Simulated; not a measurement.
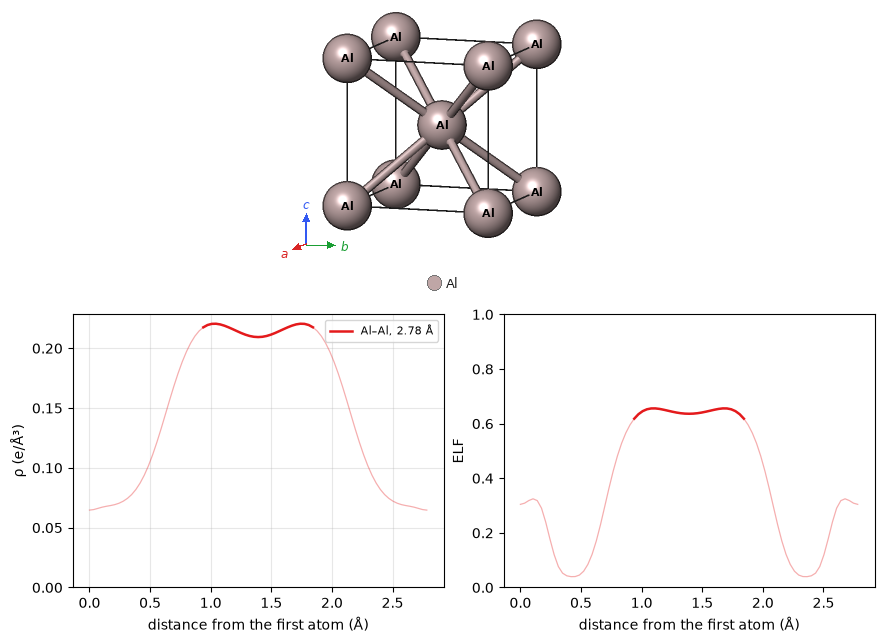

Figure 1: Al. Valence electron density and electron localisation function along straight lines between neighbouring atoms. Thin, pale parts lie inside the atomic spheres. The structure is drawn too.

Space group Im-3m; a structure from a database of computed crystals, not necessarily the ambient phase; computed without spin polarisation.

Theory: DFT PBEsol, scalar-relativistic, plane waves, PAW.

In a PAW calculation such maps are meaningful between the atoms, not at the nuclei.

Q: What can be read from the curves?

A: Al–Al (2.78 Å): the density is about 0.21 e/Å³ at the midpoint; the ELF peaks at about 0.65 between the atoms.

Cost: the PBEsol single point behind this took 27 s of wall time on one thread of Intel Xeon Platinum 8259CL (Skylake/Cascade Lake), with a peak memory of 0.36 GiB. The host was shared with other jobs. The program was a development build.
